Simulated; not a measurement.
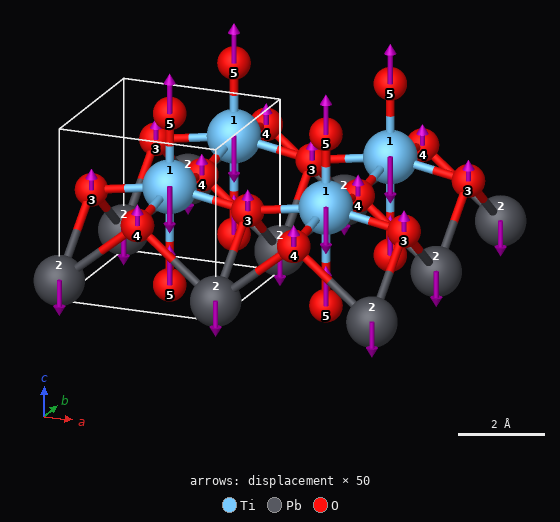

This is a relaxation of crystalline TiPbO3 (set up in P4mm). The starting structure is drawn; purple arrows show the displacements (the part carried along by the change of the cell is left out), 50 times their true length.

The picture is a ball-and-stick view of the cell of the calculation, repeated 2 × 2 × 1 with one cell outlined, seen slightly off an axis.

Case: biaxial strain in the a-b plane of +2.0 %; c and atoms relaxed.

These are results of DFT PBEsol, scalar-relativistic, plane waves, PAW, not measurements. Set-up: plane-wave cutoff 420 eV; k-point mesh 8 × 8 × 6; occupations gaussian; smearing width 0.02 eV; no spin polarisation; cell relaxed at fixed a, b, gamma; force threshold 0.008 eV/Å; at most 40 steps.

Describe the change and its energy.

Answer. The atom that moves furthest relative to the cell is Ti1 (0.023 Å along −c). Largest moves by element: Ti 0.023 Å, O 0.020 Å, Pb 0.018 Å. The volume changes by −3.7 %, with a = b unchanged at 3.936 Å, c 4.217 → 4.059 Å (−3.7 %). Near-neighbour distances that change, for instance: Ti1–O5 2.415 → 2.282 Å, Ti1–O5 (another image) 1.802 → 1.777 Å, Pb2–O3 2.543 → 2.523 Å, Ti1–O3 1.996 → 1.989 Å. Among the angles between lasting bonds that change: O3–Ti1–O3 160.9° → 163.5°, Ti1–O3–Ti1 160.9° → 163.5°. The space group stays P4mm (No. 99). After 8 accepted moves (11 points after the start) the energy has fallen by 8.0 meV per atom. Largest force component: 0.66 eV/Å at the start, 0.00025 eV/Å at the end. Pressure: −6.78 GPa at the start and −2.12 GPa at the end. At 3 points the geometry stayed and the basis and grid were re-selected for the new cell (energy shift of 1.2 meV per atom at most each time).
